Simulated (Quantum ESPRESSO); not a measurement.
## Single-point calculation of FeS$_{2}$ (part 1 of 2)

- system: FeS$_{2}$ (12 atoms in the cell)
- method: Kohn-Sham DFT of a periodic cell, PBEsol, GBRV 1.5 PBEsol, spin-polarised (Quantum ESPRESSO 7.5)

The structure derives from an entry of the Crystallography Open Database. The volume is scaled by 0.96.

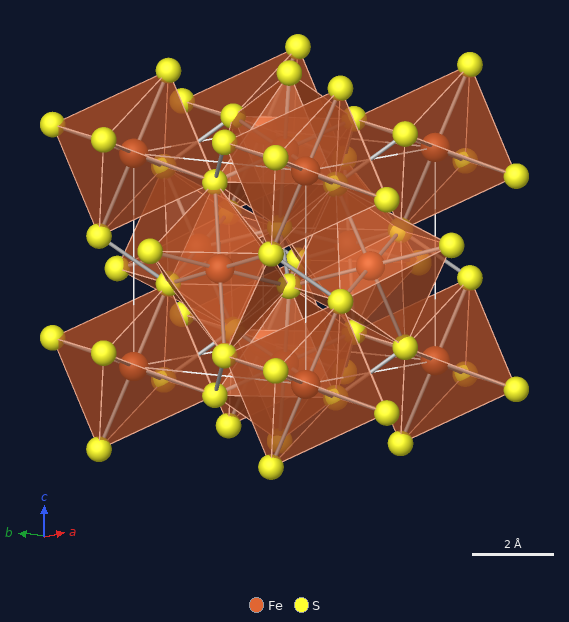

Fig. 1: The structure as given in the input (polyhedral view of the cell of the calculation, seen at an oblique angle; polyhedra are completed across the faces of the cell). An atom can appear more than once, as a periodic image.

### The input
```
&CONTROL
  calculation = 'scf'
  prefix = 'pwscf'
  outdir = './tmp'
  pseudo_dir = './pseudo'
  tstress = .true.
  disk_io = 'nowf'
/
&SYSTEM
  ibrav = 0
  nat = 12
  ntyp = 2
  ecutwfc = 56
  ecutrho = 448
  nbnd = 75
  occupations = 'smearing'
  smearing = 'fd'
  degauss = 0.00367493
  nspin = 2
  starting_magnetization(1) = 0.1875
  starting_magnetization(2) = 0
/
&ELECTRONS
  conv_thr = 2.4d-09
  electron_maxstep = 120
  mixing_beta = 0.3
/
ATOMIC_SPECIES
Fe    55.8450 fe_pbesol_v1.5.uspp.F.UPF
S     32.0600 s_pbesol_v1.4.uspp.F.UPF
CELL_PARAMETERS angstrom
   5.3445775105    0.0000000000    0.0000000000
   0.0000000000    5.3445775105    0.0000000000
   0.0000000000    0.0000000000    5.3445775105
ATOMIC_POSITIONS crystal
Fe     0.0000000000    0.5000000000    0.5000000000
Fe     0.5000000000    0.5000000000    0.0000000000
Fe     0.5000000000    0.0000000000    0.5000000000
Fe     0.0000000000    0.0000000000    0.0000000000
S      0.3848200000    0.1151800000    0.8848200000
S      0.1151800000    0.8848200000    0.3848200000
S      0.8848200000    0.3848200000    0.1151800000
S      0.6151800000    0.6151800000    0.6151800000
S      0.6151800000    0.8848200000    0.1151800000
S      0.8848200000    0.1151800000    0.6151800000
S      0.1151800000    0.6151800000    0.8848200000
S      0.3848200000    0.3848200000    0.3848200000
K_POINTS automatic
3 3 3 0 0 0
```

Run on 2 threads of Intel Xeon (Granite Rapids), 32 GiB of memory available, shared host.

Launched with:
```bash
OMP_NUM_THREADS=1 mpirun -n 2 pw.x -nk 2 -in pw.in > pw.out
```

### What the program printed
```
This program is part of the open-source Quantum ESPRESSO suite
     for quantum simulation of materials; please cite
         "P. Giannozzi et al., J. Phys.:Condens. Matter 21 395502 (2009);
         "P. Giannozzi et al., J. Phys.:Condens. Matter 29 465901 (2017);
         "P. Giannozzi et al., J. Chem. Phys. 152 154105 (2020);
          URL
     in publications or presentations arising from this work. More details at

     Message from routine setup:
     using ibrav=0 with symmetry is DISCOURAGED, use correct ibrav instead

     K-points division:     npool     =       2
     Subspace diagonalization in iterative solution of the eigenvalue problem:
     a serial algorithm will be used

     G-vector sticks info
     --------------------
     sticks:   dense  smooth     PW     G-vecs:    dense   smooth      PW
     Sum        3641    1813    497               164853    58077    8385

     Using Slab Decomposition

     bravais-lattice index     =            0
     lattice parameter (alat)  =      10.0998  a.u.
     unit-cell volume          =    1030.2360 (a.u.)^3
     number of atoms/cell      =           12
     number of atomic types    =            2
     number of electrons       =       112.00
     number of Kohn-Sham states=           75
     kinetic-energy cutoff     =      56.0000  Ry
     charge density cutoff     =     448.0000  Ry
     scf convergence threshold =      2.4E-09
     mixing beta               =       0.3000
     number of iterations used =            8  plain     mixing
     Exchange-correlation= SLA  PW   PSX  PSC
                           (   1   4  10   8   0   0   0)

     celldm(1)=  10.099788  celldm(2)=   0.000000  celldm(3)=   0.000000
     celldm(4)=   0.000000  celldm(5)=   0.000000  celldm(6)=   0.000000

     crystal axes: (cart. coord. in units of alat)
               a(1) = (   1.000000   0.000000   0.000000 )
               a(2) = (   0.000000   1.000000   0.000000 )
               a(3) = (   0.000000   0.000000   1.000000 )

     reciprocal axes: (cart. coord. in units 2 pi/alat)
               b(1) = (  1.000000  0.000000  0.000000 )
               b(2) = (  0.000000  1.000000  0.000000 )
               b(3) = (  0.000000  0.000000  1.000000 )

     PseudoPot. # 1 for Fe read from file:
     fe_pbesol_v1.5.uspp.F.UPF
     Pseudo is Ultrasoft + core correction, Zval = 16.0
     Generated by new atomic code, or converted to UPF format
     Using radial grid of  861 points,  6 beta functions with:
                l(1) =   0
                l(2) =   0
                l(3) =   1
                l(4) =   1
                l(5) =   2
                l(6) =   2
     Q(r) pseudized with  8 coefficients,  rinner =    1.000   1.000   1.000
                                                       1.000   1.000

     PseudoPot. # 2 for S  read from file:
     s_pbesol_v1.4.uspp.F.UPF
     Pseudo is Ultrasoft + core correction, Zval =  6.0
     Generated by new atomic code, or converted to UPF format
     Using radial grid of  907 points,  6 beta functions with:
                l(1) =   0
                l(2) =   0
                l(3) =   1
                l(4) =   1
                l(5) =   2
                l(6) =   2
     Q(r) pseudized with  8 coefficients,  rinner =    1.300   1.300   1.300
                                                       1.300   1.300

     atomic species   valence    mass     pseudopotential
     Fe               16.00    55.84500     Fe( 1.00)
     S                 6.00    32.06000     S ( 1.00)

     Starting magnetic structure
     atomic species   magnetization
     Fe              0.188
     S               0.000

     24 Sym. Ops., with inversion, found (18 have fractional translation)

   Cartesian axes

     site n.     atom                  positions (alat units)
         1        Fe     tau(   1) = (   0.0000000   0.5000000   0.5000000  )
         2        Fe     tau(   2) = (   0.5000000   0.5000000   0.0000000  )
         3        Fe     tau(   3) = (   0.5000000   0.0000000   0.5000000  )
         4        Fe     tau(   4) = (   0.0000000   0.0000000   0.0000000  )
         5        S      tau(   5) = (   0.3848200   0.1151800   0.8848200  )
         6        S      tau(   6) = (   0.1151800   0.8848200   0.3848200  )
         7        S      tau(   7) = (   0.8848200   0.3848200   0.1151800  )
         8        S      tau(   8) = (   0.6151800   0.6151800   0.6151800  )
         9        S      tau(   9) = (   0.6151800   0.8848200   0.1151800  )
        10        S      tau(  10) = (   0.8848200   0.1151800   0.6151800  )
        11        S      tau(  11) = (   0.1151800   0.6151800   0.8848200  )
        12        S      tau(  12) = (   0.3848200   0.3848200   0.3848200  )

     number of k points=     4  Fermi-Dirac smearing, width (Ry)=  0.0037
                       cart. coord. in units 2pi/alat
        k(    1) = (   0.0000000   0.0000000   0.0000000), wk =   0.0370370
        k(    2) = (   0.0000000   0.0000000   0.3333333), wk =   0.2222222
        k(    3) = (   0.0000000   0.3333333   0.3333333), wk =   0.4444444
        k(    4) = (   0.3333333   0.3333333   0.3333333), wk =   0.2962963

     Dense  grid:   164853 G-vectors     FFT dimensions: (  72,  72,  72)

     Smooth grid:    58077 G-vectors     FFT dimensions: (  50,  50,  50)

     Check: negative core charge=   -0.000016
     Generating pointlists ...
     new r_m :   0.1724 (alat units)  1.7409 (a.u.) for type    1
     new r_m :   0.1646 (alat units)  1.6623 (a.u.) for type    2

     Initial potential from superposition of free atoms

     starting charge     107.9997, renormalised to     112.0000
     Starting wfcs are   84 randomized atomic wfcs

     Self-consistent Calculation

     iteration #  1     ecut=    56.00 Ry     beta= 0.30
     Davidson diagonalization with overlap
     ethr =  1.00E-02,  avg # of iterations =  6.2

     total energy              =   -1193.20043401 Ry
     estimated scf accuracy    <       1.14087540 Ry

     total magnetization       =     2.63 Bohr mag/cell
     absolute magnetization    =     6.37 Bohr mag/cell

     iteration #  2     ecut=    56.00 Ry     beta= 0.30
     Davidson diagonalization with overlap
     ethr =  1.02E-03,  avg # of iterations =  2.0

     total energy              =   -1193.27120849 Ry
     estimated scf accuracy    <       0.79436079 Ry

     total magnetization       =     0.68 Bohr mag/cell
     absolute magnetization    =     4.81 Bohr mag/cell

     iteration #  3     ecut=    56.00 Ry     beta= 0.30
     Davidson diagonalization with overlap
     ethr =  7.09E-04,  avg # of iterations =  2.4

     total energy              =   -1193.36694106 Ry
     estimated scf accuracy    <       0.57826554 Ry

     total magnetization       =     0.32 Bohr mag/cell
     absolute magnetization    =     4.14 Bohr mag/cell

     iteration #  4     ecut=    56.00 Ry     beta= 0.30
     Davidson diagonalization with overlap
     ethr =  5.16E-04,  avg # of iterations =  2.0

     total energy              =   -1193.45452084 Ry
     estimated scf accuracy    <       0.09635560 Ry

     total magnetization       =     0.00 Bohr mag/cell
     absolute magnetization    =     2.56 Bohr mag/cell

     iteration #  5     ecut=    56.00 Ry     beta= 0.30
     Davidson diagonalization with overlap
     ethr =  8.60E-05,  avg # of iterations =  7.0

     total energy              =   -1193.48344138 Ry
     estimated scf accuracy    <       0.04961581 Ry

     total magnetization       =     0.00 Bohr mag/cell
     absolute magnetization    =     1.92 Bohr mag/cell

     iteration #  6     ecut=    56.00 Ry     beta= 0.30
     Davidson diagonalization with overlap
     ethr =  4.43E-05,  avg # of iterations =  2.8

     total energy              =   -1193.49534687 Ry
     estimated scf accuracy    <       0.00312560 Ry

     total magnetization       =    -0.00 Bohr mag/cell
     absolute magnetization    =     0.66 Bohr mag/cell

     iteration #  7     ecut=    56.00 Ry     beta= 0.30
     Davidson diagonalization with overlap
     ethr =  2.79E-06,  avg # of iterations =  6.9

     total energy              =   -1193.49626320 Ry
     estimated scf accuracy    <       0.00731717 Ry

     total magnetization       =     0.00 Bohr mag/cell
     absolute magnetization    =     0.24 Bohr mag/cell

     iteration #  8     ecut=    56.00 Ry     beta= 0.30
     Davidson diagonalization with overlap
     ethr =  2.79E-06,  avg # of iterations =  2.0

     total energy              =   -1193.49692424 Ry
     estimated scf accuracy    <       0.00062764 Ry

     total magnetization       =     0.00 Bohr mag/cell
     absolute magnetization    =     0.19 Bohr mag/cell

     iteration #  9     ecut=    56.00 Ry     beta= 0.30
     Davidson diagonalization with overlap
     ethr =  5.60E-07,  avg # of iterations =  3.1

     total energy              =   -1193.49719746 Ry
     estimated scf accuracy    <       0.00007650 Ry

     total magnetization       =    -0.00 Bohr mag/cell
     absolute magnetization    =     0.03 Bohr mag/cell

     iteration # 10     ecut=    56.00 Ry     beta= 0.30
     Davidson diagonalization with overlap
     ethr =  6.83E-08,  avg # of iterations =  3.1

     total energy              =   -1193.49722538 Ry
     estimated scf accuracy    <       0.00001350 Ry

     total magnetization       =    -0.00 Bohr mag/cell
     absolute magnetization    =     0.01 Bohr mag/cell

     iteration # 11     ecut=    56.00 Ry     beta= 0.30
     Davidson diagonalization with overlap
     ethr =  1.21E-08,  avg # of iterations =  4.0

     total energy              =   -1193.49722872 Ry
     estimated scf accuracy    <       0.00000039 Ry

     total magnetization       =    -0.00 Bohr mag/cell
     absolute magnetization    =     0.00 Bohr mag/cell

     iteration # 12     ecut=    56.00 Ry     beta= 0.30
     Davidson diagonalization with overlap
     ethr =  3.49E-10,  avg # of iterations =  6.2

     total energy              =   -1193.49722938 Ry
     estimated scf accuracy    <       0.00000008 Ry

     total magnetization       =    -0.00 Bohr mag/cell
     absolute magnetization    =     0.00 Bohr mag/cell

     iteration # 13     ecut=    56.00 Ry     beta= 0.30
     Davidson diagonalization with overlap
     ethr =  7.47E-11,  avg # of iterations =  2.4
```

Run time: the PBEsol single point behind this (12 atoms in its input) took 75 s (wall time) on 2 MPI ranks of Intel Xeon 6975P-C (Granite Rapids). The machine was shared, so the time is rough.
